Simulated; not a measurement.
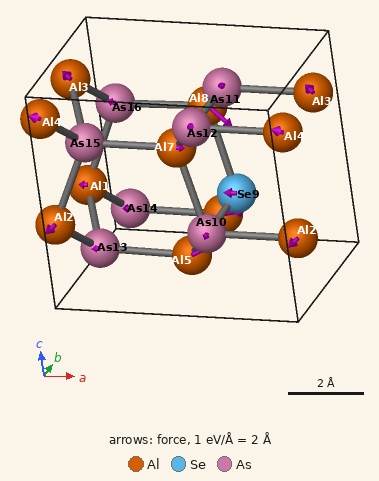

Starting geometry of a defect cell of composition Al$_{8}$As$_{7}$Se (cell charge −1) (coarse preliminary run) with the computed forces as purple arrows. Style: ball-and-stick. Shown: the cell of the calculation, slightly off an axis.

Case: Se on a As site (b), charge -1, atoms relaxed at the host's cell.

The calculation used an electronic-structure code, DFT PBE, scalar-relativistic, plane waves, PAW.

Input
```yaml
crystal:
  lattice:
    - [0.0, 0.0, -6.6411715278]
    - [-8.0833077111, 0.0, 0.0]
    - [4.0416538556, 7.0003498244, 0.0]
  atoms:
    - { symbol: Al, position: [1.0077901011, 0.6666666667, 0.3333333333] }
    - { symbol: Al, position: [0.9993679098, 0.1666379139, 0.3332758279] }
    - { symbol: Al, position: [0.9993679098, 0.6667241721, 0.8333620861] }
    - { symbol: Al, position: [0.9993679098, 0.1666379139, 0.8333620861] }
    - { symbol: Al, position: [0.5019952314, 0.3248160186, 0.1624080093] }
    - { symbol: Al, position: [0.5019952314, 0.8375919907, 0.1624080093] }
    - { symbol: Al, position: [0.4982139675, 0.3333333333, 0.6666666667] }
    - { symbol: Al, position: [0.5019952314, 0.8375919907, 0.6751839814] }
    - { symbol: Se, position: [0.6217180771, 0.6666666667, 0.3333333333] }
    - { symbol: As, position: [0.624248858, 0.1664410602, 0.3328821204] }
    - { symbol: As, position: [0.624248858, 0.6671178796, 0.8335589398] }
    - { symbol: As, position: [0.624248858, 0.1664410602, 0.8335589398] }
    - { symbol: As, position: [0.1220715829, 0.3347776241, 0.167388812] }
    - { symbol: As, position: [0.1220715829, 0.832611188, 0.167388812] }
    - { symbol: As, position: [0.1212271079, 0.3333333333, 0.6666666667] }
    - { symbol: As, position: [0.1220715829, 0.832611188, 0.6652223759] }
  host:
    lattice:
      - [4.0416538556, 0.0, 0.0]
      - [-2.0208269278, 3.5001749122, 0.0]
      - [0.0, 0.0, 6.6411715278]
    atoms:
      - { symbol: Al, position: [0.3333333333, 0.6666666667, 0.0006951207] }
      - { symbol: Al, position: [0.6666666667, 0.3333333333, 0.5006951207] }
      - { symbol: As, position: [0.3333333333, 0.6666666667, 0.3753048793] }
      - { symbol: As, position: [0.6666666667, 0.3333333333, 0.8753048793] }
total_charge: -1
basis:
  ecutwfc: 420
  xc_grid: 2
kpoints:
  mp_grid: { grid: [1, 1, 1], shift: [0.0, 0.0, 0.0] }
hamiltonian:
  xc: pbe
scf:
  occupations: { method: gaussian, width: 0.01 }
output:
  forces: true
  stress: false
  eigenvalues: true
  charged_corrections:
    defect_position: [0.62469512, 0.66666667, 0.33333333]
    epsilon: [[11.2462, 0.0, 0.0], [0.0, 11.2462, 0.0], [0.0, 0.0, 12.0316]]
relax:
  adjacent_minimum: "off"
  f_tol: 0.025
  max_steps: 45
```

Launched with:
```bash
dft run input.yaml --threads 4 --pin off --max-ram 8192MiB --backend cpu --events-out ev --progress --plain --runs-dir out
```

Q: What follows when this structure is relaxed?

A: It isn't relaxed: the largest force vector, on Al atoms, is 0.45 eV/Å. The atoms end up moving mostly along the starting forces (cosine between the two patterns 0.95). The largest moves, 0.059 Å, are those of Al5, Al6 and Al8. Al8 goes along [3 −1 −2]. By element the largest moves are Al 0.059 Å, As 0.011 Å, Se 0.008 Å. The cell doesn't change. Among the contacts that change: Al5–As13 2.524 → 2.581 Å, Al5–Se9 2.522 → 2.473 Å, Al1–Se9 2.564 → 2.546 Å, Al2–As15 2.470 → 2.487 Å. Bond angles that change, for instance: Al5–As10–Al6 107.5° → 110.2°. After 3 geometry steps the energy has fallen by 54.5 meV per cell of the calculation. The largest force component goes from 0.35 to 0.011 eV/Å.

Limits of the set-up: the periodic images lie only 6.6 Å apart, so the values are limited by the cell's size; the cell is charged, on a uniform background, and energies carry no finite-size correction.

Time and hardware: the PBE relaxation behind this (16 atoms in its input) took 3.3 s on 4 threads of Arm Neoverse V2, with a peak memory of 0.5 GiB. The machine was shared, so the time is rough. The program was a development build.
